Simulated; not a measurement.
# Ga7NiP8 (cell with a defect): what the fields show

The calculation's input:

```
crystal:
  lattice:
    - [0.0, 0.0, -6.3938254072]
    - [3.8810974672, -6.7222580023, 0.0]
    - [-7.7621949344, 0.0, 0.0]
  atoms:
    - { symbol: Ni, position: [0.4934098499, 0.3333333333, 0.1666666667], spin: 3.0 }
    - { symbol: Ga, position: [0.5032043723, 0.8339872955, 0.167974591] }
    - { symbol: Ga, position: [0.5032043723, 0.332025409, 0.6660127045] }
    - { symbol: Ga, position: [0.5032043723, 0.8339872955, 0.6660127045] }
    - { symbol: Ga, position: [-0.0007348845, 0.1694366658, 0.3305633342] }
    - { symbol: Ga, position: [-0.0007348845, 0.6611266684, 0.3305633342] }
    - { symbol: Ga, position: [-0.0007348845, 0.1694366658, 0.8388733316] }
    - { symbol: Ga, position: [0.0034181811, 0.6666666667, 0.8333333333] }
    - { symbol: P, position: [0.1467697445, 0.3333333333, 0.1666666667] }
    - { symbol: P, position: [0.125421117, 0.8340882804, 0.1681765609] }
    - { symbol: P, position: [0.125421117, 0.3318234391, 0.6659117196] }
    - { symbol: P, position: [0.125421117, 0.8340882804, 0.6659117196] }
    - { symbol: P, position: [0.617989576, 0.1785851885, 0.3214148115] }
    - { symbol: P, position: [0.617989576, 0.642829623, 0.3214148115] }
    - { symbol: P, position: [0.617989576, 0.1785851885, 0.857170377] }
    - { symbol: P, position: [0.6267616822, 0.6666666667, 0.8333333333] }
  host:
    lattice:
      - [3.8810974672, 0.0, 0.0]
      - [-1.9405487336, 3.3611290012, 0.0]
      - [0.0, 0.0, 6.3938254072]
    atoms:
      - { symbol: Ga, position: [0.6666666667, 0.3333333333, 0.4999503395] }
      - { symbol: Ga, position: [0.3333333333, 0.6666666667, -4.96605e-05] }
      - { symbol: P, position: [0.6666666667, 0.3333333333, 0.8740496605] }
      - { symbol: P, position: [0.3333333333, 0.6666666667, 0.3740496605] }
basis:
  ecutwfc: 420
  xc_grid: 2
kpoints:
  mp_grid: { grid: [2, 2, 2], shift: [0.0, 0.0, 0.0] }
hamiltonian:
  xc: pbe
scf:
  occupations: { method: gaussian, width: 0.01 }
output:
  forces: true
  stress: false
  eigenvalues: true
  populations: true
  charged_corrections:
    defect_position: [0.50004966, 0.33333333, 0.16666667]
    epsilon: [[12.175, 0.0, 0.0], [0.0, 12.175, 0.0], [0.0, 0.0, 12.9624]]
  write_density: true
  write_potential: true
  elf: true
  volumetric_format: npy
magnetization:
  spin_polarized: true
relax:
  adjacent_minimum: "off"
  f_tol: 0.025
  max_steps: 45
```

Launched as:

```sh
dft run input.yaml --threads 4 --pin off --max-ram 10240MiB --backend cpu --events-out ev --progress --plain --runs-dir out
```

The fields are those of the relaxed geometry.

The program warned that a starting moment wasn't kept; spin-polarised.

Level of theory: DFT PBE, scalar-relativistic, plane waves, PAW.

In a PAW calculation such maps are meaningful between the atoms, not at the nuclei.

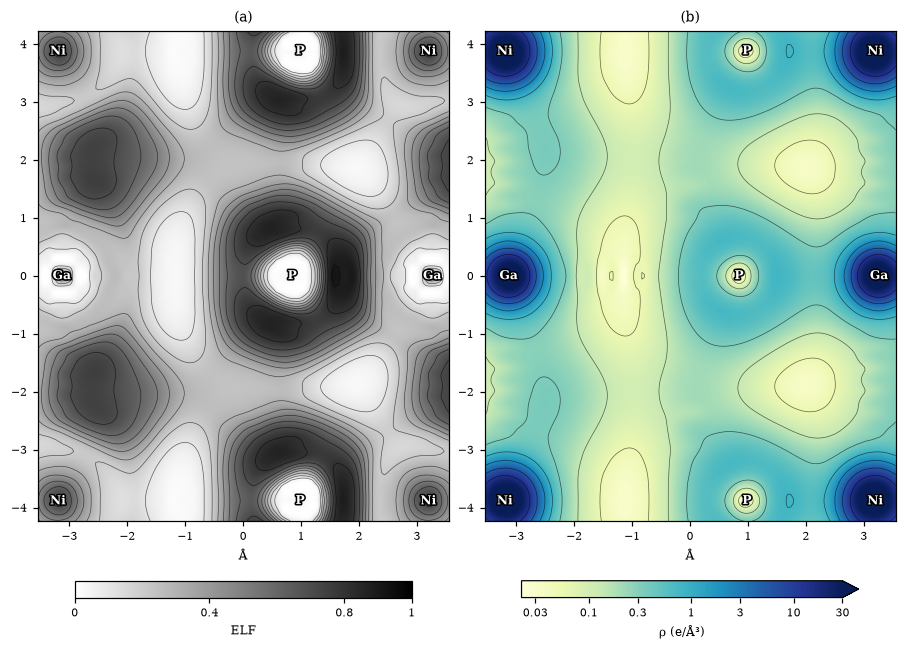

Figure 1. (a) electron localisation function; (b) valence pseudo-density on the (010) plane of the calculation cell.

**What does the map show?**

The plane passes through Ni, Ga and P nuclei.
Ni–P (2.22 Å): ρ at the midpoint is about 0.62 e/Å³; the ELF peaks at about 0.90 in the valence shell of P, 0.7 Å from its nucleus, and is about 0.55 at the midpoint.
Ga–P (2.42 Å): ρ is about 0.49 e/Å³ halfway; the ELF peaks at about 0.90 in the valence shell of P, 0.8 Å from its nucleus, and is about 0.75 at the midpoint.
Between the atoms the lowest density in this plane is 0.02 e/Å³.
The features right at Ni lie inside the PAW spheres, where the map follows smoothed inner orbitals and isn't to be read closely.

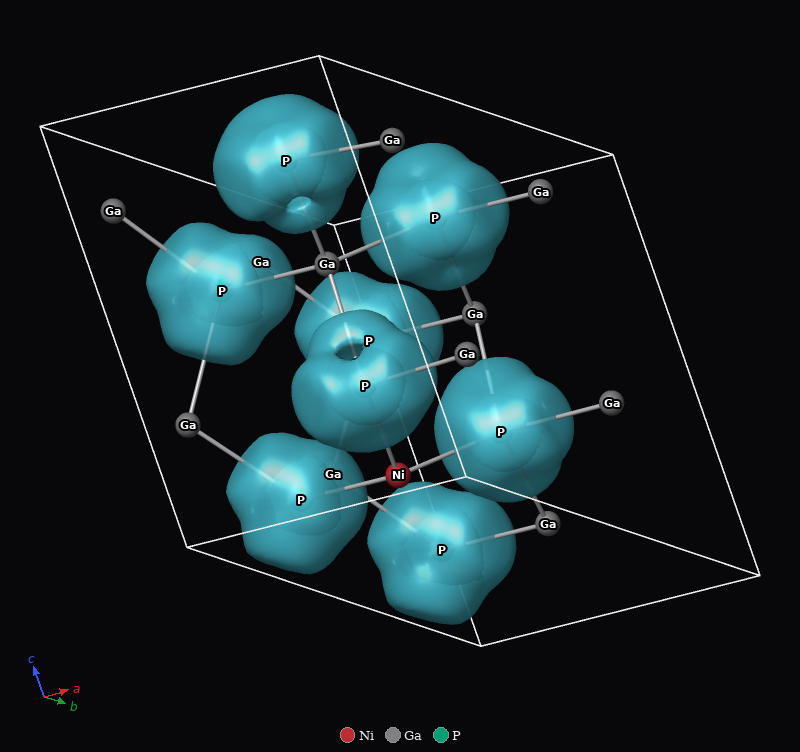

Figure 2. Isosurface of the ELF at 0.7 (cyan), seen at an oblique angle. Core shells and regions of very low density are left out. Sticks mark near contacts.

**Identify the bonds, lone pairs and shells in this picture.**

At this value the surface marks out eight regions on P in which the atom's valence shell and bonds are merged, counted in one cell of 16 atoms. Regions shared between cells count once. Profiles from the grid: Ga–P (2.38 Å): the ELF peaks at about 0.90 in the valence shell of P, 0.8 Å from its nucleus, and is about 0.75 at the midpoint.

**Does the calculation give a band gap?**

It has no gap at the Fermi level in this calculation.

Timing: a run of the PBE relaxation behind this (16 atoms in its input) took 14 s of wall time on 4 threads of Arm Neoverse V1, with a peak memory of 1 GiB. The machine was shared, and the program was a development build.
